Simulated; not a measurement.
**Ge: a failed or faulty run and its cure**

System: Ge (4 atoms in the cell).
Method of the first run: DFT, PBE, plane waves, PAW, Ueff = 4 eV on Ge f.

The structure derives from a Materials Project entry. Text and figures count atoms from 1; the logs count them from 0 in places.

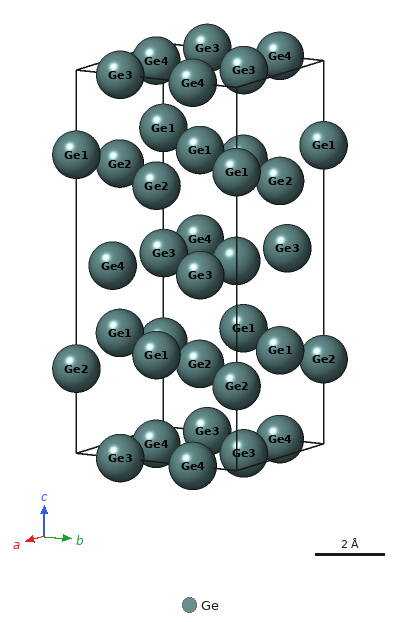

**Figure 1.** The input geometry (spheres-only view of the cell 4 times as large as that of the calculation, set on its symmetry axes, seen at an oblique angle; atoms are numbered from 1 in the order of the input).

**Input, the first run**
```yaml
crystal:
  lattice:
    - [0.0, 2.723993731, 5.7029315018]
    - [2.4931311399, 0.0, 5.7029315018]
    - [2.4931311399, 2.723993731, 0.0]
  atoms:
    - { symbol: Ge, position: [0.7790109672, 0.7790109672, 0.2209890328] }
    - { symbol: Ge, position: [0.2209890328, 0.2209890328, 0.7790109672] }
    - { symbol: Ge, position: [0.2734829782, 0.7265170218, 0.2734829782] }
    - { symbol: Ge, position: [0.7265170218, 0.2734829782, 0.7265170218] }
basis:
  ecutwfc: 420
kpoints:
  mp_grid: { grid: [14, 14, 14] }
hamiltonian:
  xc: pbe
  hubbard: { sites: [{ species: Ge, l: f, u_eff: 4.0 }] }
scf:
  occupations: { method: gaussian, width: 0.15 }
  max_iter: 100
output:
  forces: true
  eigenvalues: true
  stress: true
```

Launched with:
```bash
dft run input.yaml --threads 1 --pin off --max-ram 2560MiB --backend cpu --events-out ev --progress --plain --runs-dir out
```

Hardware: 1 thread of Intel Xeon @ 2.50GHz (Skylake/Cascade Lake), 64 GiB of memory available, shared host.

**Output (the first run)**
```
Error: inconsistent input (hamiltonian.hubbard.sites[].l, hamiltonian.hubbard.sites[].shell): the file of Ge doesn't list 4f, and it can't be added: PBE doesn't bind the shell 4f of the free atom, whose level lies at +1.07 eV. Type an atom or ion with it (hamiltonian.pseudopotentials.projection_atoms), take another file or name another shell
```

Question: Diagnose this run and give a change of the input that cures it.

Answer: The input was spoiled on purpose: a U on a shell that isn't there (`hamiltonian.hubbard`). The program refused the input: “inconsistent input (hamiltonian.hubbard.sites[].l, hamiltonian.hubbard.sites[].shell): the file of Ge doesn't list 4f, and it can't be added: PBE doesn't bind the shell 4f of the free atom, whose level lies at +1.07 eV …”

A run of the same system that converges differs from this input as follows (lines with − go, lines with + come):
```diff
-  hubbard: { sites: [{ species: Ge, l: f, u_eff: 4.0 }] }
-  max_iter: 100
```

**Output, shortened to warnings, some set-up lines, iterations and results (the second run)**
```
Basis set: ecut = 420 eV, 1523 PW (Γ), exchange–correlation on 90×90×50 points (8 copies of the dense FFT grid, shifted against one another)
Symmetry: 8 space group operations
k-points: 428 of 2744
Initial density: superposition of atomic densities (neutral atoms: chi_scale 0, normalization atom), corrected by the library's trained network
[...]
SCF iter   1: F=—  HF=-17178.607126 eV  |F-HF|=—  |Δ(HF+E_count)|=         —  Δρ=1.48e-3  dr2=1.49e-3  ethr=1.77e-3  ⟨swp⟩=5.3  Hψ=54021  notcnv=0
SCF iter   2: F=—  HF=-17178.605878 eV  |F-HF|=—  |Δ(HF+E_count)|=   1.25e-3  Δρ=9.72e-4  dr2=7.23e-4  ethr=2.66e-6  ⟨swp⟩=2.0  Hψ=26438  notcnv=0
SCF iter   3: F=—  HF=-17178.606038 eV  |F-HF|=—  |Δ(HF+E_count)|=   1.60e-4  Δρ=4.78e-4  dr2=1.26e-4  ethr=1.29e-6  ⟨swp⟩=2.0  Hψ=26112  notcnv=0
SCF iter   4: F=—  HF=-17178.605929 eV  |F-HF|=—  |Δ(HF+E_count)|=   1.10e-4  Δρ=1.98e-4  dr2=1.33e-5  ethr=2.24e-7  ⟨swp⟩=2.0  Hψ=26108  notcnv=0
SCF iter   5: F=—  HF=-17178.605874 eV  |F-HF|=—  |Δ(HF+E_count)|=   5.44e-5  Δρ=3.93e-5  dr2=8.51e-7  ethr=2.37e-8  ⟨swp⟩=2.0  Hψ=26125  notcnv=0
SCF iter   6: F=-17178.605875 eV  HF=-17178.605875 eV  |F-HF|=1.80e-8  |Δ(HF+E_count)|=   6.11e-7  Δρ=7.13e-6  dr2=3.43e-8  ethr=1.79e-10  ⟨swp⟩=5.4  Hψ=53898  notcnv=0
SCF 1 converged in 6 iterations: F = -17178.605875 eV  dr2 = 3.43e-8
SCF converged after 6 iterations
Free energy (F): -17178.605875 eV
Harris-Foulkes:  -17178.605875 eV  (|F-HF|=1.80e-8)
Internal energy: -17178.585428 eV  (E = F + TS)
E sigma→0 (E₀):  -17178.595652 eV
Entropy (-TS):   -0.020446 eV (-5.112 meV/atom)
Fermi energy:    10.520095 eV
--- Per-component energies (eV) ---
  E_band       = -480.291410
  E_kinetic    = 443.321907
  E_local      = -8801.001971  (includes V_loc(G=0)·N_el)
  E_nonlocal   = 1665.815509
  E_hartree    = 3852.637482
  E_xc         = -302.602127
  E_vxc        = -258.617663  (∫ρ·V_xc dr)
  E_paw        = -8070.498629  (= ΣΔE_a)
  E_vpaw       = -1235.099353  (= ΣTr[D̂ρ^β])
  E_aug_tail   = 0.001064  (compensation charges beyond the density's cutoff)
  E_ewald      = -5966.258664
  E_smearing   = -0.020446  (= −TS)
  E_closure    = 0.000000  (closes the sum)
  Σ components = -17178.605875   (vs F -17178.605875, Δ=0.00e0)
--- Forces (eV/Å), atoms counted from 1 ---
  atom   1  Ge     0.00000000     0.00000000     0.38260916
  atom   2  Ge     0.00000000     0.00000000    -0.38260916
  atom   3  Ge     0.00000000    -0.54705307     0.00000000
  atom   4  Ge     0.00000000     0.54705307     0.00000000
  max |Σ_I F_I| component: 5.55e-17 eV/Å
--- Stress (GPa, compression-positive) ---
       10.589356       0.000000       0.000000
        0.000000       4.416698       0.000000
        0.000000       0.000000      -5.608737
  P = ⅓ Tr σ = 3.1324 GPa (31.324 kbar)
```

**The two runs side by side**

| quantity | the first run | the second run |
| --- | --- | --- |
| outcome | refused | converged |
| free energy per atom (eV) | – | −4294.6515 |
| gap on the mesh (eV) | – | 0.00 |
| pressure (GPa) | – | 3.13 |
| volume per atom (Å³) | – | 19.37 |
| largest force (eV/Å) | – | 0.547 |
| SCF iterations | – | 6 |
| irreducible k-points | – | 428 |
| plane waves at Γ | – | 1523 |
